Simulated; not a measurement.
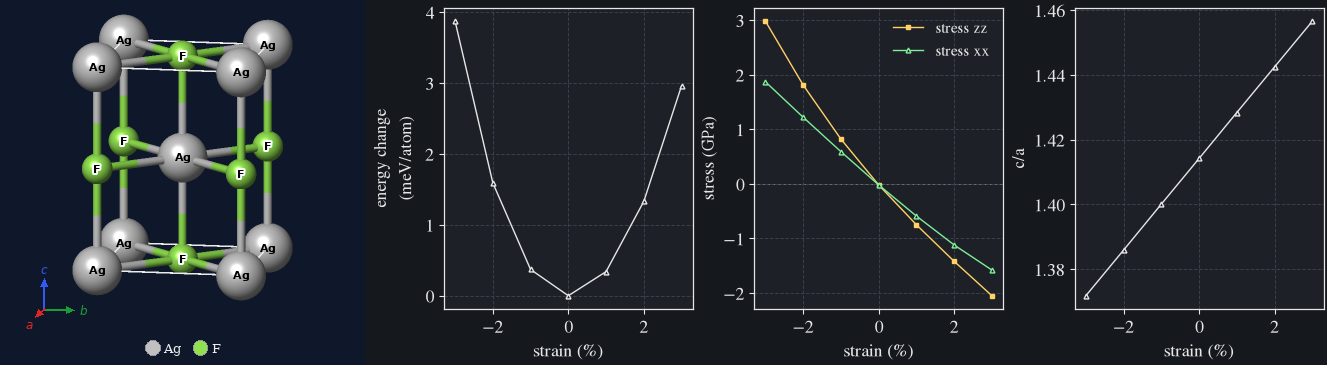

The picture above shows the energy change, stress zz, c/a and stress xx against strain for AgF, space group Fm-3m (No. 225). The cell is drawn beside the plot.

Starting cell:
```yaml
crystal:
  lattice:
    - [2.47985, 2.47985, 0.00000]
    - [-2.47985, 2.47985, 0.00000]
    - [0.00000, 0.00000, 4.95970]
  atoms:
    - { symbol: Ag, position: [0.00000, 0.00000, 0.00000] }
    - { symbol: Ag, position: [0.50000, 0.50000, 0.50000] }
    - { symbol: F, position: [0.50000, 0.50000, 0.00000] }
    - { symbol: F, position: [0.00000, 0.00000, 0.50000] }
```

How it was computed, with an electronic-structure code: energy, stress and cell of a relaxed crystal along a series of strains, atoms and what the cell freedom names relaxed within the symmetry; stress is positive in compression; plane waves with PAW datasets, Γ-centred k mesh; energies extrapolated to zero smearing. Level: PBE with D3(BJ), no spin polarisation.

wave cutoff 420 eV; k mesh 12×12×8; occupations Gaussian; smearing width 0.1 eV; strain kind stretch along c with a and b held; cell freedom cell held, only c stretched.

The stress yy equals the stress xx.

Is the given structure stable along this path?

Yes: the energy rises on both sides of the starting structure, which is therefore a minimum along this path.

What does the stress zz do across the range?

It falls from 2.98 GPa at strain −3 % to −2.05 GPa at 3 %, and changes sign near 0 %.

Limits of the calculation: no spin polarisation, a magnetic state may lie lower.

The computed values:

| strain (%) | energy change (meV/atom) | stress zz (GPa) | c/a | stress xx (GPa) |
| --- | --- | --- | --- | --- |
| −3 | 3.87 | 2.98 | 1.3718 | 1.87 |
| −2 | 1.59 | 1.81 | 1.3859 | 1.22 |
| −1 | 0.37 | 0.82 | 1.4001 | 0.59 |
| 0 | 0.00 | −0.02 | 1.4142 | −0.02 |
| 1 | 0.34 | −0.75 | 1.4284 | −0.59 |
| 2 | 1.33 | −1.42 | 1.4425 | −1.12 |
| 3 | 2.96 | −2.05 | 1.4566 | −1.58 |

Timing: 7 timed runs behind this (PBE+D3(BJ) single point; inputs of 4 atoms) took 6.5 to 8.9 s of wall time each (median 6.8 s), on one thread (processor not recorded). The program was a development build.
